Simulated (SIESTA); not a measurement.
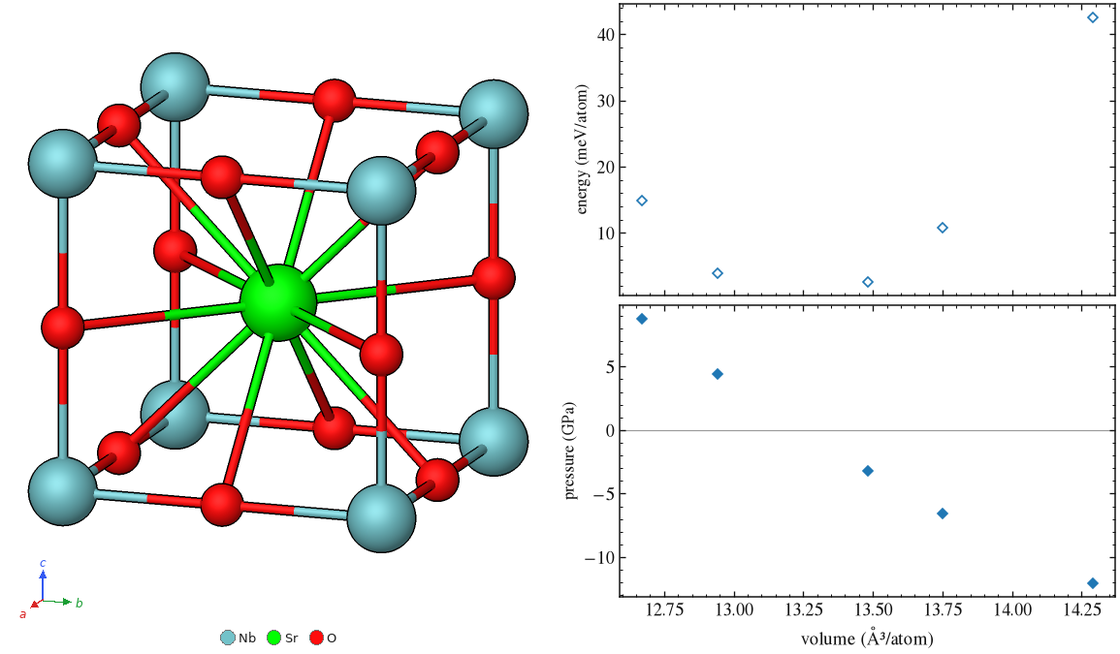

The picture above shows the energy and pressure against volume for SrNbO₃, space group Pm-3m (No. 221). The conventional cell is drawn beside the plot.

Cell as given: a = 4.070 Å, b = 4.070 Å, c = 4.070 Å, α = 90.00°, β = 90.00°, γ = 90.00°; 5 atoms.

Calculation (SIESTA 5.4.2): DFT in numerical atomic orbitals with pseudopotentials, no spin polarisation; energies at scaled volumes of the given cell, shape and fractions fixed, counted from the fit's minimum, third-order Birch-Murnaghan fit. Level: PBEsol.

- k mesh: 7×7×7
- occupations: Fermi–Dirac
- smearing width: 0.05 eV
- potentials: PseudoDojo 0.4 standard, converted to PSML, two zetas on semicore shells
- program settings: basis DZP, mesh cutoff 800 Ry

The points at volume 13.21 Å³/atom and 14.02 Å³/atom are left out of the plot. What values does the calculation give there?

```
volume (Å³/atom)  energy (meV/atom)  pressure (GPa)
           13.21               0.03            0.31
           14.02              24.35           -9.50
```

Limits of the calculation: mulliken charges of long orbitals.

Cost: a run of the PBEsol equation of state behind this (5 atoms in its input) took 14 min of wall time on one thread of Arm Neoverse V1. The host was shared with other jobs.
